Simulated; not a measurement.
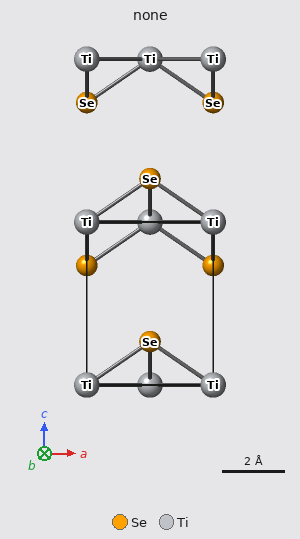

A crystal of TiSe (set up in P4/nmm), relaxed (cell and atoms) with several dispersion corrections. The picture shows the result with none. A ball-and-stick model of the cell of the calculation, repeated 1 × 1 × 2 with one cell outlined, seen along the b axis.

Computed with an electronic-structure code: PBEsol, built-in PAW. Settings: plane-wave cutoff 420 eV; k-point mesh 7 × 7 × 5; occupations fermi-dirac; smearing width 0.05 eV; no spin polarisation; cell and atoms relaxed; force threshold 0.01 eV/Å.

| dispersion correction | volume (Å³/atom) | a (Å) | c (Å) |
| --- | --- | --- | --- |
| none | 22.649 | 4.127 | 5.319 |
| D3(BJ) | 19.724 | 4.093 | 4.709 |
| D4 | ? | ? | ? |
| D3(BJ)-ATM | 19.965 | 4.097 | 4.758 |

Fill in the missing row.

With D4 the volume falls between D3(BJ)-ATM (19.965) and none (22.649). The calculation gives 21.248 Å³/atom (a = 4.116 Å, c = 5.017 Å). In order of volume: D3(BJ) < D3(BJ)-ATM < D4 < none; the spread is 14.8 %.

Whether another phase lies lower wasn't checked.

Limits of the set-up: without a dispersion correction the spacing of layers or molecules that only dispersion holds together is unreliable.

Run times: 4 timed runs behind this (inputs of 4 atoms) needed 38 to 47 s of wall time each, on 2 threads of AMD EPYC 7R43 (Zen 3). For example: PBEsol+D4 cell relaxation, 38 s; PBEsol cell relaxation, 45 s; PBEsol+D3(BJ) cell relaxation, 47 s. This isn't a like-for-like benchmark. The hosts were shared with other jobs. The program was a development build.
